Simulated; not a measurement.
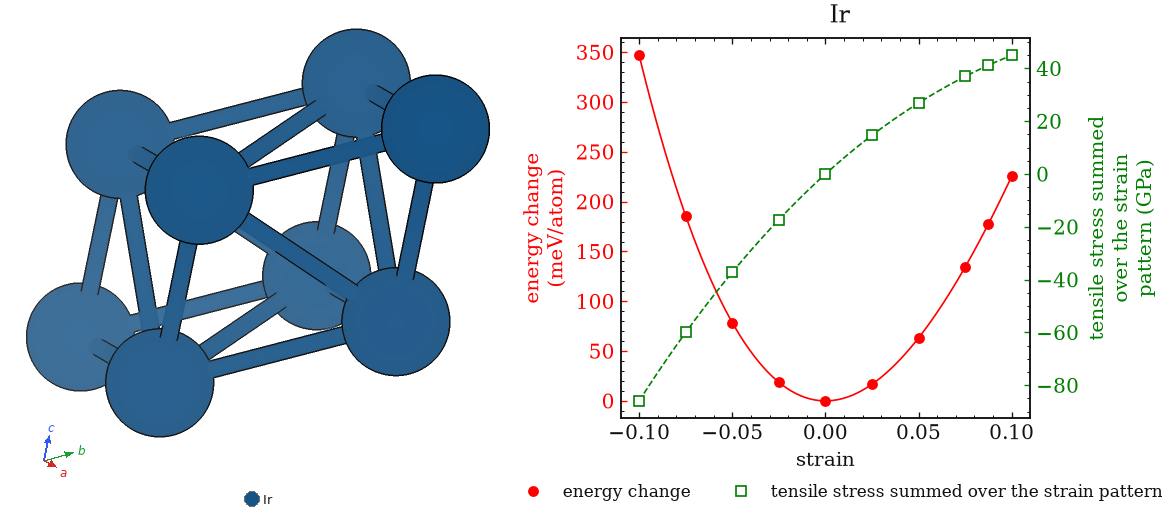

Method: homogeneous strain of a crystal along one Voigt pattern with engineering shear, fractional coordinates fixed, by plane-wave density functional theory with PAW datasets, free energies less that of the undisturbed cell; scalar-relativistic. Level: r2SCAN, no spin polarisation.

| setting | value |
| --- | --- |
| wave cutoff | 500 eV |
| k mesh | 26×26×26 |
| occupations | Gaussian |
| smearing width | 0.15 eV |
| k shift | (0, 0, 0) (mesh steps) |
| start | relaxed |
| strain pattern | (0, 0, 1, 0, 0, 0) (xx yy zz yz xz xy with engineering shear) |

Starting cell:
```xyz
1
Lattice="0.0000 1.9221 1.9221 1.9221 0.0000 1.9221 1.9221 1.9221 0.0000" Properties=species:S:1:pos:R:3 pbc="T T T"
Ir    0.0000    0.0000    0.0000
```

Caption: Energy change and tensile stress summed over the strain pattern against strain for Ir, space group Fm-3m (No. 225). The cell is drawn beside the plot.

The energy rises on both sides of the starting structure, which is therefore the lowest of these points. The energy change is 347 meV/atom at strain −0.1000 and 225 meV/atom at 0.1000; the lowest computed point is at strain 0.0000 (0 meV/atom). The tensile stress summed over the strain pattern rises from −86 GPa at strain −0.1000 to 45 GPa at 0.1000, and changes sign near 0.000. The slope of stress against strain at the start, which at zero pressure is the clamped-ion constant C33, is 637 GPa.

Run times: 10 of the runs behind this (r2SCAN single point) took 12 to 37 s of wall time each (median 32 s), on one thread of Arm Neoverse V1. Launch command: `dft run input.yaml --threads 1 --pin off --max-ram 2560MiB --backend cpu --events-out ev --progress --plain --runs-dir out`. The hosts were shared, so the times are rough. The program was a development build.
